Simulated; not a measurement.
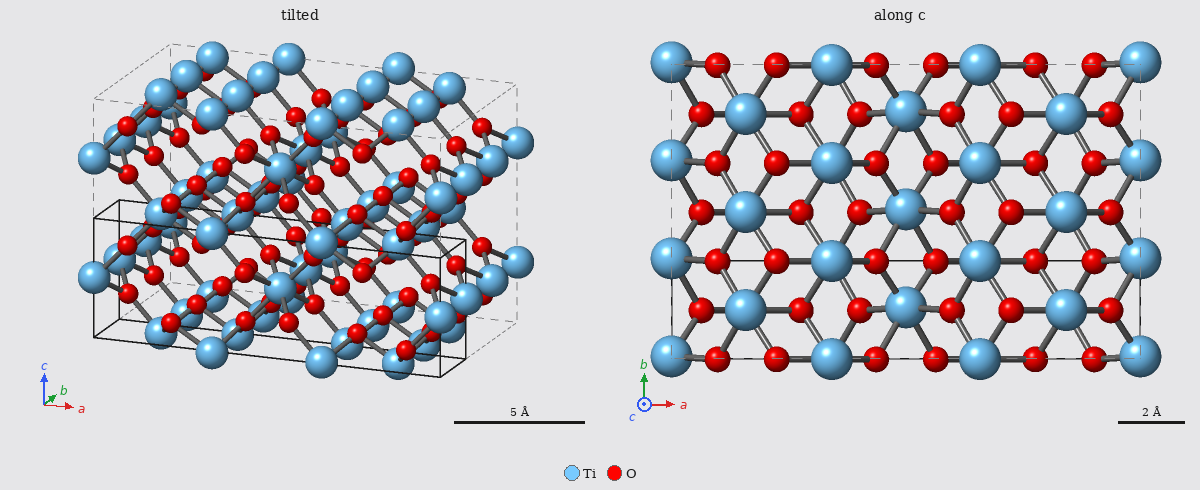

Ball-and-stick representation of a periodic structure, projected slightly off an axis and along the c axis. The solid frame is a single conventional unit cell within a 1×3×2 block.

TiO2, space group C2 (No. 5), a = 14.25 Å, b = 2.98 Å, c = 4.78 Å, α = 90.00°, β = 91.41°, γ = 90.00°.

The calculation used DFT, PBE, plane waves, PAW, with a basis cut at 420 eV, k-points about 0.27 Å⁻¹ apart, Fermi-Dirac smearing of 0.02 eV, no spin polarisation.

Is it conducting or gapped at this level?

Answer. A semiconductor at this level, with a gap of 2.32 eV, indirect; the smallest direct gap is 2.37 eV.

It goes back to a structure listed in the Materials Project. The final geometry of a relaxation with DFT, PBE, plane waves, PAW is shown.

The PBE relaxation behind this (9 atoms in its input) took 5.2 min (wall time) on 4 threads of Intel Xeon Platinum 8175M (Skylake/Cascade Lake), with a peak memory of 0.74 GiB. The host was shared with other jobs. The program was a development build.
